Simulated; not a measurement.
The structure in question:

```
Hg Se
1.0
     5.98994    0.00000    0.00000
     0.00000    5.98994    0.00000
     0.00000    0.00000    5.98994
Hg Se
4 4
Direct
  0.00000 0.00000 0.00000
  0.00000 0.50000 0.50000
  0.50000 0.00000 0.50000
  0.50000 0.50000 0.00000
  0.25000 0.25000 0.25000
  0.25000 0.75000 0.75000
  0.75000 0.25000 0.75000
  0.75000 0.75000 0.25000
```

Work out the structure from the coordinates.

The formula is HgSe. Space group F-43m (No. 216), lattice face-centred cubic. The arrangement is known as zinc blende (sphalerite type). With Z = 4, the cell contains 4 Hg, 4 Se. The polyhedra are HgSe4 tetrahedra; they share corners. Each Hg has four Se in a tetrahedral arrangement at 2.59 Å. Se is coordinated by four Hg in a tetrahedral arrangement at 2.59 Å. The bonds build a three-dimensional framework.

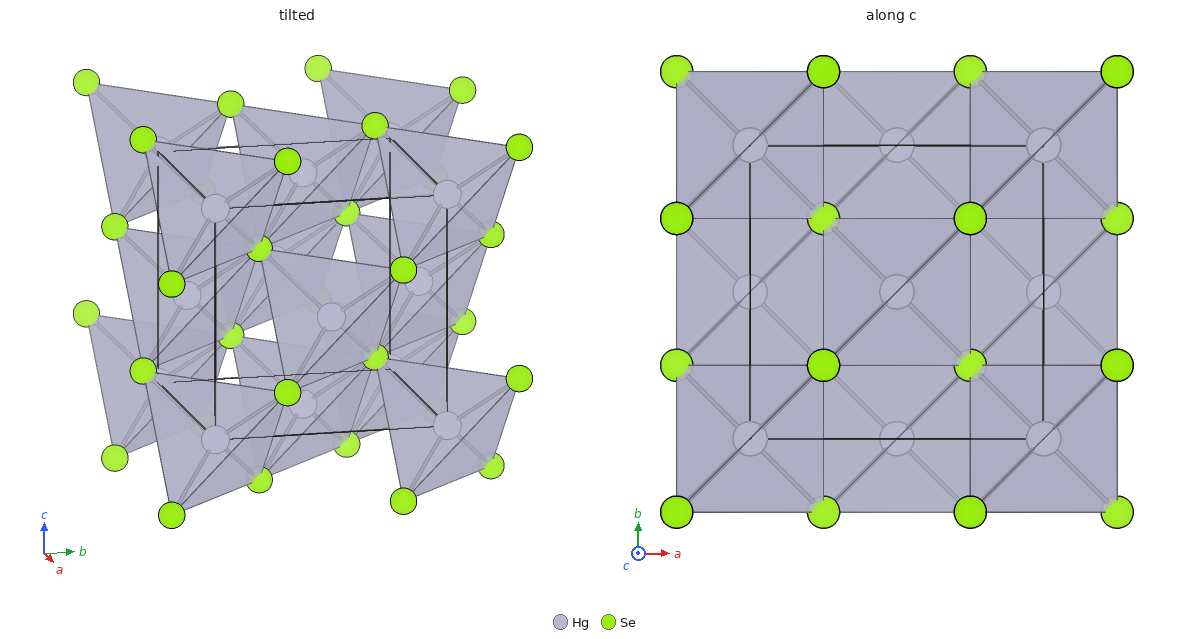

An orthographic polyhedral view of the structure, slightly off an axis and along the c axis. The wireframe shows the conventional unit cell. Some neighbours outside the box are added.

Its origin is a structure as deposited in the Crystallography Open Database. The cell was then strained or its atoms displaced on purpose. It went into a calculation with the program.

At this level of theory the cell isn't at rest (compressed, at 8 GPa), so its distances can differ from those at equilibrium, the more so the softer the solid.

Run time: the run behind this (2 atoms in its input) took 30 s (wall time) on one thread (processor not recorded). The command was `dft run input.yaml --threads 1 --pin off --max-ram 2048MiB --backend cpu --events-out ev --progress --plain --runs-dir out`. The program was a development build.
